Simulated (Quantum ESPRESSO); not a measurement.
# Run report: Na, projected density-of-states run

- system: Na (1 atom in the cell)
- method: Kohn-Sham DFT of a periodic cell, BEEF-vdW, SSSP 1.3 efficiency PBE, no spin polarisation (Quantum ESPRESSO 7.5)

The structure derives from an entry of the Crystallography Open Database.

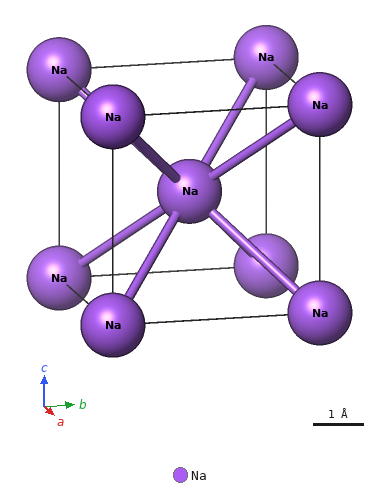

**Figure 1.** The structure as given in the input (ball-and-stick view of the cell 2 times as large as that of the calculation, set on its symmetry axes, seen slightly off an axis). An atom can appear more than once, as a periodic image.

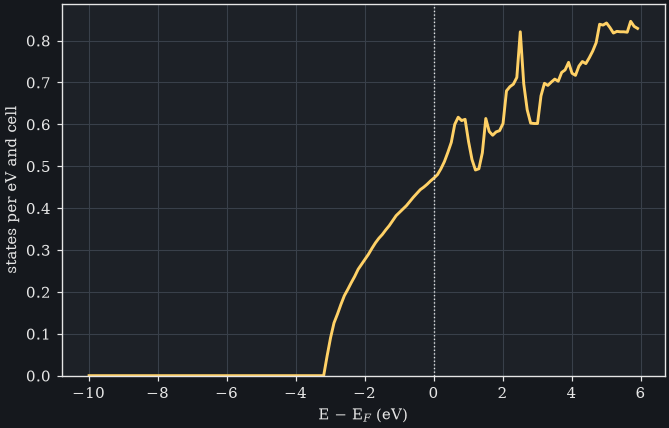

**Figure 2.** Density of states from the levels on the mesh of the run, whose fine structure reflects that mesh, with energies from the Fermi level of the run. At the top of the window the curve may fall because the computed bands end.

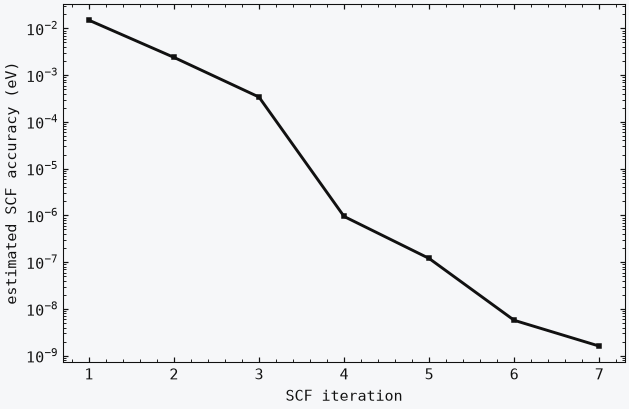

**Figure 3.** Convergence of the self-consistent field: estimated SCF accuracy against the iteration. The field takes 7 iterations in all.

These pictures come from the run below.

Input:
```
&CONTROL
  calculation = 'scf'
  prefix = 'pwscf'
  outdir = './tmp'
  pseudo_dir = './pseudo'
  tprnfor = .true.
  tstress = .true.
  disk_io = 'low'
/
&SYSTEM
  space_group = 229
  A = 4.282
  nat = 1
  ntyp = 1
  ecutwfc = 55
  ecutrho = 440
  nbnd = 10
  input_dft = 'beef-vdw'
  occupations = 'smearing'
  smearing = 'mv'
  degauss = 0.00734986
/
&ELECTRONS
  conv_thr = 2d-10
  electron_maxstep = 120
  mixing_beta = 0.5
/
ATOMIC_SPECIES
Na    22.9898 na_pbe_v1.5.uspp.F.UPF
ATOMIC_POSITIONS crystal_sg
Na     0.0000000000    0.0000000000    0.0000000000
K_POINTS automatic
9 9 9 0 0 0
```

File nscf.in:
```
&CONTROL
  calculation = 'nscf'
  prefix = 'pwscf'
  outdir = './tmp'
  pseudo_dir = './pseudo'
  disk_io = 'low'
/
&SYSTEM
  space_group = 229
  A = 4.282
  nat = 1
  ntyp = 1
  ecutwfc = 55
  ecutrho = 440
  nbnd = 10
  input_dft = 'beef-vdw'
  occupations = 'tetrahedra_opt'
/
&ELECTRONS
  conv_thr = 1d-08
  electron_maxstep = 120
  mixing_beta = 0.5
/
ATOMIC_SPECIES
Na    22.9898 na_pbe_v1.5.uspp.F.UPF
ATOMIC_POSITIONS crystal_sg
Na     0.0000000000    0.0000000000    0.0000000000
K_POINTS automatic
14 14 14 0 0 0
```

File projwfc.in:
```
&PROJWFC
  prefix = 'pwscf'
  outdir = './tmp'
  filpdos = 'p'
  Emin = -14
  Emax = 11
  DeltaE = 0.05
/
```

Command:
```bash
OMP_NUM_THREADS=1 pw.x -in pw.in > pw.out
OMP_NUM_THREADS=1 pw.x -in nscf.in > nscf.out
OMP_NUM_THREADS=1 projwfc.x -in projwfc.in > projwfc.out
```

The program's output:
```
This program is part of the open-source Quantum ESPRESSO suite
     for quantum simulation of materials; please cite
         "P. Giannozzi et al., J. Phys.:Condens. Matter 21 395502 (2009);
         "P. Giannozzi et al., J. Phys.:Condens. Matter 29 465901 (2017);
         "P. Giannozzi et al., J. Chem. Phys. 152 154105 (2020);
          URL
     in publications or presentations arising from this work. More details at

     **************************************************************************
     Initializing libbeef V0.1.2 with the BEEF-vdW functional.
     Citation: Wellendorff et al., PRB 85, 235149 (2012).
     **************************************************************************

     IMPORTANT: XC functional enforced from input :
     Exchange-correlation= BEEF-VDW
                           (   1   4  43  14   2   0   0)
     Any further DFT definition will be discarded
     Please, verify this is what you really want

     G-vector sticks info
     --------------------
     sticks:   dense  smooth     PW     G-vecs:    dense   smooth      PW
     Sum        1621     809    241                41235    14627    2347

     Using Slab Decomposition

     bravais-lattice index     =            3
     lattice parameter (alat)  =       8.0918  a.u.
     unit-cell volume          =     264.9150 (a.u.)^3
     number of atoms/cell      =            1
     number of atomic types    =            1
     number of electrons       =         9.00
     number of Kohn-Sham states=           10
     kinetic-energy cutoff     =      55.0000  Ry
     charge density cutoff     =     440.0000  Ry
     scf convergence threshold =      2.0E-10
     mixing beta               =       0.5000
     number of iterations used =            8  plain     mixing
     Exchange-correlation= BEEF-VDW
                           (   1   4  43  14   2   0   0)

     celldm(1)=   8.091807  celldm(2)=   0.000000  celldm(3)=   0.000000
     celldm(4)=   0.000000  celldm(5)=   0.000000  celldm(6)=   0.000000

     crystal axes: (cart. coord. in units of alat)
               a(1) = (   0.500000   0.500000   0.500000 )
               a(2) = (  -0.500000   0.500000   0.500000 )
               a(3) = (  -0.500000  -0.500000   0.500000 )

     reciprocal axes: (cart. coord. in units 2 pi/alat)
               b(1) = (  1.000000  0.000000  1.000000 )
               b(2) = ( -1.000000  1.000000  0.000000 )
               b(3) = (  0.000000 -1.000000  1.000000 )

     PseudoPot. # 1 for Na read from file:
     na_pbe_v1.5.uspp.F.UPF
     Pseudo is Ultrasoft, Zval =  9.0
     Generated by new atomic code, or converted to UPF format
     Using radial grid of  819 points,  5 beta functions with:
                l(1) =   0
                l(2) =   0
                l(3) =   1
                l(4) =   1
                l(5) =   2
     Q(r) pseudized with  8 coefficients,  rinner =    1.250   1.250   1.250
                                                       1.250   1.250

     atomic species   valence    mass     pseudopotential
     Na                9.00    22.98980     Na( 1.00)

     48 Sym. Ops., with inversion, found

   Cartesian axes

     site n.     atom                  positions (alat units)
         1        Na     tau(   1) = (   0.0000000   0.0000000   0.0000000  )

     number of k points=    35  Marzari-Vanderbilt smearing, width (Ry)=  0.0073
                       cart. coord. in units 2pi/alat
        k(    1) = (   0.0000000   0.0000000   0.0000000), wk =   0.0027435
        k(    2) = (   0.0000000  -0.1111111   0.1111111), wk =   0.0329218
        k(    3) = (   0.0000000  -0.2222222   0.2222222), wk =   0.0329218
        k(    4) = (   0.0000000  -0.3333333   0.3333333), wk =   0.0329218
        k(    5) = (   0.0000000  -0.4444444   0.4444444), wk =   0.0329218
        k(    6) = (  -0.1111111  -0.1111111   0.2222222), wk =   0.0658436
        k(    7) = (  -0.1111111  -0.2222222   0.3333333), wk =   0.1316872
        k(    8) = (  -0.1111111  -0.3333333   0.4444444), wk =   0.1316872
        k(    9) = (  -0.1111111   0.5555556  -0.4444444), wk =   0.0658436
        k(   10) = (  -0.2222222  -0.2222222   0.4444444), wk =   0.0658436
        k(   11) = (  -0.2222222   0.6666667  -0.4444444), wk =   0.1316872
        k(   12) = (  -0.3333333   0.6666667  -0.3333333), wk =   0.0219479
        k(   13) = (   0.0000000   0.0000000   0.2222222), wk =   0.0164609
        k(   14) = (   0.0000000  -0.1111111   0.3333333), wk =   0.0658436
        k(   15) = (   0.0000000  -0.2222222   0.4444444), wk =   0.0658436
        k(   16) = (   0.0000000  -0.3333333   0.5555556), wk =   0.0658436
        k(   17) = (  -0.1111111  -0.1111111   0.4444444), wk =   0.0658436
        k(   18) = (  -0.1111111  -0.2222222   0.5555556), wk =   0.1316872
        k(   19) = (  -0.1111111   0.6666667  -0.3333333), wk =   0.0658436
        k(   20) = (  -0.2222222   0.2222222   0.2222222), wk =   0.0219479
        k(   21) = (  -0.2222222   0.7777778  -0.3333333), wk =   0.0658436
        k(   22) = (  -0.3333333   0.3333333   0.2222222), wk =   0.0658436
        k(   23) = (   0.5555556  -0.5555556   0.2222222), wk =   0.0658436
        k(   24) = (   0.5555556  -0.6666667   0.3333333), wk =   0.0658436
        k(   25) = (   0.4444444  -0.5555556   0.3333333), wk =   0.0658436
        k(   26) = (   0.0000000   0.0000000   0.4444444), wk =   0.0164609
        k(   27) = (   0.0000000  -0.1111111   0.5555556), wk =   0.0658436
        k(   28) = (   0.0000000  -0.2222222   0.6666667), wk =   0.0658436
        k(   29) = (  -0.1111111  -0.1111111   0.6666667), wk =   0.0658436
        k(   30) = (  -0.1111111   0.7777778  -0.2222222), wk =   0.0658436
        k(   31) = (   0.5555556  -0.5555556   0.4444444), wk =   0.0219479
        k(   32) = (   0.0000000   0.0000000   0.6666667), wk =   0.0164609
        k(   33) = (   0.0000000  -0.1111111   0.7777778), wk =   0.0658436
        k(   34) = (  -0.1111111   0.8888889  -0.1111111), wk =   0.0219479
        k(   35) = (   0.0000000   0.0000000   0.8888889), wk =   0.0164609

     Dense  grid:    41235 G-vectors     FFT dimensions: (  48,  48,  48)

     Smooth grid:    14627 G-vectors     FFT dimensions: (  36,  36,  36)

     Initial potential from superposition of free atoms

     starting charge       8.9937, renormalised to       9.0000

     %%%%%%%%%%%%%%%%%%%%%%%%%%%%%%%%%%%%%%%%%%%%%%%%%%%%%%%%%%%%%%%%%%%%%%%%
     %                                                                      %
     % You are using vdW-DF, which was implemented by the Thonhauser group. %
     % Please cite the following two papers that made this development      %
     % possible and the two reviews that describe the various versions:     %
     %                                                                      %
     %   T. Thonhauser et al., PRL 115, 136402 (2015).                      %
     %   T. Thonhauser et al., PRB 76, 125112 (2007).                       %
     %   K. Berland et al., Rep. Prog. Phys. 78, 066501 (2015).             %
     %   D.C. Langreth et al., J. Phys.: Condens. Matter 21, 084203 (2009). %
     %                                                                      %
     % If you are calculating stress with vdW-DF, please also cite:         %
     %                                                                      %
     %   R. Sabatini et al., J. Phys.: Condens. Matter 24, 424209 (2012).   %
     %                                                                      %
     %%%%%%%%%%%%%%%%%%%%%%%%%%%%%%%%%%%%%%%%%%%%%%%%%%%%%%%%%%%%%%%%%%%%%%%%

     %%%%%%%%%%%%%%%%%%%%%%%%%%%%%%%%%%%%%%%%%%%%%%%%%%%%%%%%%%%%%%%%%%%%%%%%
     %                                                                      %
     %  vdW-DF NEWS:                                                        %
     %                                                                      %
     %  * vdW-DF3 is now available. DOI: 10.1021/acs.jctc.0c00471           %
     %    use with input_dft = 'vdW-DF3-opt1' or 'vdW-DF3-opt2'             %
     %                                                                      %
     %  * Unscreened and range-separated hybrid vdW-DF-cx functionals       %
     %    DOI: 10.1063/1.4986522 and 10.1088/1361-648X/ac2ad2               %
     %    use with input_dft = 'vdW-DF-cx0'    and 'vdW-DF-ahcx'            %
     %  * Unscreened and range-separated hybrid vdW-DF2-b86r functionals    %
     %    DOI: 10.1063/1.4986522 and DOI: 10.1103/PhysRevX.12.041003        %
     %    use with input_dft = 'vdW-DF2-br0' and 'vdW-DF2-ahbr'             %
     %                                                                      %
     %%%%%%%%%%%%%%%%%%%%%%%%%%%%%%%%%%%%%%%%%%%%%%%%%%%%%%%%%%%%%%%%%%%%%%%%

     Starting wfcs are    5 randomized atomic wfcs +    5 random wfcs

     Self-consistent Calculation

     iteration #  1     ecut=    55.00 Ry     beta= 0.50
     Davidson diagonalization with overlap
     ethr =  1.00E-02,  avg # of iterations =  6.7

     Threshold (ethr) on eigenvalues was too large:
     Diagonalizing with lowered threshold

     Davidson diagonalization with overlap
     ethr =  1.22E-05,  avg # of iterations =  6.9

     total energy              =     -95.93621501 Ry
     estimated scf accuracy    <       0.00111276 Ry

     iteration #  2     ecut=    55.00 Ry     beta= 0.50
     Davidson diagonalization with overlap
     ethr =  1.24E-05,  avg # of iterations =  1.9

     total energy              =     -95.93769058 Ry
     estimated scf accuracy    <       0.00017988 Ry

     iteration #  3     ecut=    55.00 Ry     beta= 0.50
     Davidson diagonalization with overlap
     ethr =  2.00E-06,  avg # of iterations =  2.8

     total energy              =     -95.93794301 Ry
     estimated scf accuracy    <       0.00002489 Ry

     iteration #  4     ecut=    55.00 Ry     beta= 0.50
     Davidson diagonalization with overlap
     ethr =  2.77E-07,  avg # of iterations =  1.5

     total energy              =     -95.93799191 Ry
     estimated scf accuracy    <       0.00000007 Ry

     iteration #  5     ecut=    55.00 Ry     beta= 0.50
     Davidson diagonalization with overlap
     ethr =  7.35E-10,  avg # of iterations =  2.0

     total energy              =     -95.93800702 Ry
     estimated scf accuracy    <          9.0E-09 Ry

     iteration #  6     ecut=    55.00 Ry     beta= 0.50
     Davidson diagonalization with overlap
     ethr =  1.00E-10,  avg # of iterations =  2.5

     total energy              =     -95.93801387 Ry
     estimated scf accuracy    <          4.2E-10 Ry

     iteration #  7     ecut=    55.00 Ry     beta= 0.50
     Davidson diagonalization with overlap
     ethr =  4.63E-12,  avg # of iterations =  2.1

     End of self-consistent calculation

          k = 0.0000 0.0000 0.0000 (  1865 PWs)   bands (ev):

   -52.3149 -24.2047 -24.2047 -24.2047  -1.9338  12.6269  12.6269  12.6269
    13.5726  13.5726

          k = 0.0000-0.1111 0.1111 (  1833 PWs)   bands (ev):

   -52.3147 -24.2079 -24.2058 -24.2047  -1.7254  10.4334  11.6092  11.8845
    12.3778  12.8929

          k = 0.0000-0.2222 0.2222 (  1831 PWs)   bands (ev):

   -52.3143 -24.2160 -24.2086 -24.2047  -1.1049   7.6877  10.4622  10.9791
    11.2943  12.2115

          k = 0.0000-0.3333 0.3333 (  1826 PWs)   bands (ev):

   -52.3138 -24.2251 -24.2118 -24.2047  -0.0849   5.2358   9.6723  10.3515
    10.5716  11.5541

          k = 0.0000-0.4444 0.4444 (  1810 PWs)   bands (ev):

   -52.3135 -24.2311 -24.2138 -24.2046   1.3080   3.1268   9.2741  10.0362
    10.2113  11.1818

          k =-0.1111-0.1111 0.2222 (  1843 PWs)   bands (ev):

   -52.3144 -24.2135 -24.2070 -24.2055  -1.3110   8.9334   9.4242  11.0263
    12.3831  13.0544

          k =-0.1111-0.2222 0.3333 (  1823 PWs)   bands (ev):

   -52.3140 -24.2214 -24.2103 -24.2058  -0.4908   6.5354   8.3058  10.1707
    11.7851  13.2651

          k =-0.1111-0.3333 0.4444 (  1827 PWs)   bands (ev):

   -52.3136 -24.2282 -24.2136 -24.2058   0.7178   4.2732   7.7227   9.6349
    11.2662  13.0744

          k =-0.1111 0.5556-0.4444 (  1820 PWs)   bands (ev):

   -52.3134 -24.2308 -24.2150 -24.2058   2.1129   2.5241   7.5298   9.4536
    11.0857  12.9323

          k =-0.2222-0.2222 0.4444 (  1827 PWs)   bands (ev):

   -52.3136 -24.2259 -24.2139 -24.2072   0.5184   5.5064   6.1729   9.4441
    12.4092  13.2044

          k =-0.2222 0.6667-0.4444 (  1824 PWs)   bands (ev):

   -52.3133 -24.2277 -24.2177 -24.2076   1.8927   3.6814   5.5306   9.0706
    12.3523  14.0963

          k =-0.3333 0.6667-0.3333 (  1815 PWs)   bands (ev):

   -52.3133 -24.2235 -24.2235 -24.2082   3.2378   3.2378   4.0821   8.8802
    13.5643  13.5643

          k = 0.0000 0.0000 0.2222 (  1833 PWs)   bands (ev):

   -52.3145 -24.2087 -24.2070 -24.2070  -1.5178  10.3342  10.3342  10.6143
    11.9640  13.0295

          k = 0.0000-0.1111 0.3333 (  1820 PWs)   bands (ev):

   -52.3141 -24.2159 -24.2098 -24.2073  -0.8995   7.8409   9.2509  10.0514
    11.7064  12.5282

          k = 0.0000-0.2222 0.4444 (  1827 PWs)   bands (ev):

   -52.3137 -24.2246 -24.2130 -24.2072   0.1170   5.4182   8.5216   9.3930
    11.8741  12.3340

          k = 0.0000-0.3333 0.5556 (  1822 PWs)   bands (ev):

   -52.3133 -24.2303 -24.2151 -24.2070   1.5043   3.3213   8.1557   9.0236
    11.5321  12.5609

          k =-0.1111-0.1111 0.4444 (  1825 PWs)   bands (ev):

   -52.3137 -24.2216 -24.2130 -24.2089  -0.0849   6.6509   7.2841  10.1045
    11.0897  12.1704

          k =-0.1111-0.2222 0.5556 (  1821 PWs)   bands (ev):

   -52.3133 -24.2271 -24.2166 -24.2091   1.1152   4.6342   6.4808   9.9050
    11.5135  11.9134

          k =-0.1111 0.6667-0.3333 (  1818 PWs)   bands (ev):

   -52.3132 -24.2293 -24.2181 -24.2091   2.4875   2.9242   6.2732   9.7559
    11.4223  12.8028

          k =-0.2222 0.2222 0.2222 (  1829 PWs)   bands (ev):

   -52.3141 -24.2203 -24.2073 -24.2073  -0.6948   7.7851   7.7851   8.9484
    14.3017  14.3018

          k =-0.2222 0.7778-0.3333 (  1825 PWs)   bands (ev):

   -52.3131 -24.2266 -24.2217 -24.2097   2.4670   3.9928   4.6806  10.8803
    11.2105  11.6323

          k =-0.3333 0.3333 0.2222 (  1830 PWs)   bands (ev):

   -52.3137 -24.2257 -24.2115 -24.2075   0.3179   5.5619   7.0197   7.9984
    13.9842  14.3707

          k = 0.5556-0.5556 0.2222 (  1822 PWs)   bands (ev):

   -52.3134 -24.2283 -24.2151 -24.2077   1.6985   3.5043   6.6374   7.5819
    13.6295  14.1645

          k = 0.5556-0.6667 0.3333 (  1823 PWs)   bands (ev):

   -52.3135 -24.2262 -24.2148 -24.2097   1.5072   4.7463   5.3160   7.1064
    15.0536  15.5333

          k = 0.4444-0.5556 0.3333 (  1811 PWs)   bands (ev):

   -52.3134 -24.2246 -24.2183 -24.2103   2.8615   3.2724   4.9204   6.8766
    15.1141  16.3812

          k = 0.0000 0.0000 0.4444 (  1813 PWs)   bands (ev):

   -52.3137 -24.2168 -24.2127 -24.2127  -0.2874   8.1737   8.1737   8.1924
     9.9102  14.2350

          k = 0.0000-0.1111 0.5556 (  1820 PWs)   bands (ev):

   -52.3133 -24.2232 -24.2160 -24.2134   0.7188   5.9437   7.4534   8.0950
     9.8964  14.0413

          k = 0.0000-0.2222 0.6667 (  1828 PWs)   bands (ev):

   -52.3130 -24.2282 -24.2182 -24.2130   2.0896   3.8958   7.0935   7.7922
    10.9303  12.7835

          k =-0.1111-0.1111 0.6667 (  1827 PWs)   bands (ev):

   -52.3129 -24.2259 -24.2201 -24.2146   1.9014   5.1298   5.7852   8.5749
     9.5358  12.5987

          k =-0.1111 0.7778-0.2222 (  1824 PWs)   bands (ev):

   -52.3128 -24.2269 -24.2222 -24.2146   3.2391   3.6767   5.3687   8.7066
    10.1146  11.3655

          k = 0.5556-0.5556 0.4444 (  1814 PWs)   bands (ev):

   -52.3134 -24.2224 -24.2155 -24.2155   2.8387   4.3672   4.3672   5.6043
    17.5273  17.5274

          k = 0.0000 0.0000 0.6667 (  1830 PWs)   bands (ev):

   -52.3129 -24.2226 -24.2195 -24.2195   1.7079   6.5749   6.7390   6.7390
     8.2653  12.4329

          k = 0.0000-0.1111 0.7778 (  1825 PWs)   bands (ev):

   -52.3126 -24.2259 -24.2217 -24.2198   3.0519   4.8094   6.3823   6.8773
     8.5423  10.6171

          k =-0.1111 0.8889-0.1111 (  1839 PWs)   bands (ev):

   -52.3125 -24.2249 -24.2249 -24.2204   4.3707   4.3707   5.2187   7.8132
     7.8132   9.5913

          k = 0.0000 0.0000 0.8889 (  1854 PWs)   bands (ev):

   -52.3124 -24.2245 -24.2240 -24.2240   4.3569   5.7656   6.0274   6.0274
     6.9577   8.9327

     the Fermi energy is     1.1866 ev

!    total energy              =     -95.93799840 Ry
     estimated scf accuracy    <          1.2E-10 Ry
     smearing contrib. (-TS)   =      -0.00000190 Ry
     internal energy E=F+TS    =     -95.93799650 Ry

     The total energy is F=E-TS. E is the sum of the following terms:
     one-electron contribution =     -89.99795270 Ry
     hartree contribution      =      45.42860981 Ry
     xc contribution           =     -14.93947287 Ry
     ewald contribution        =     -36.42918074 Ry

     convergence has been achieved in   7 iterations

     Forces acting on atoms (cartesian axes, Ry/au):

     atom    1 type  1   force =     0.00000000    0.00000000    0.00000000

     Total force =     0.000000     Total SCF correction =     0.000000

     Computing stress (Cartesian axis) and pressure

          total   stress  (Ry/bohr**3)                   (kbar)     P=       -6.15
  -0.00004180   0.00000000  -0.00000000           -6.15        0.00       -0.00
   0.00000000  -0.00004180   0.00000000            0.00       -6.15        0.00
  -0.00000000   0.00000000  -0.00004180           -0.00        0.00       -6.15

=------------------------------------------------------------------------------=
   JOB DONE.
=------------------------------------------------------------------------------=
```

Results in brief:

| quantity | value |
| --- | --- |
| outcome | converged |
| space group (tolerance 0.01 Å) | Im-3m (229) |
| electrons treated | 9 |
| free energy | −1305.3030 eV |
| Fermi energy | 1.187 eV |
| gap on the k-point mesh | none (metallic) |
| pressure | −0.61 GPa |
| largest force (length of the vector) | under 0.001 eV/Å |
| hardware | 1 thread of AMD EPYC (Zen 3), 24 GiB of memory available, shared host |
| wall time | 4.5 min |
| peak memory | 0.14 GiB |

Remarks:

Further notes kept with the run: potentials made for another functional. Points of doubt noted for this run: potentials made for another functional.
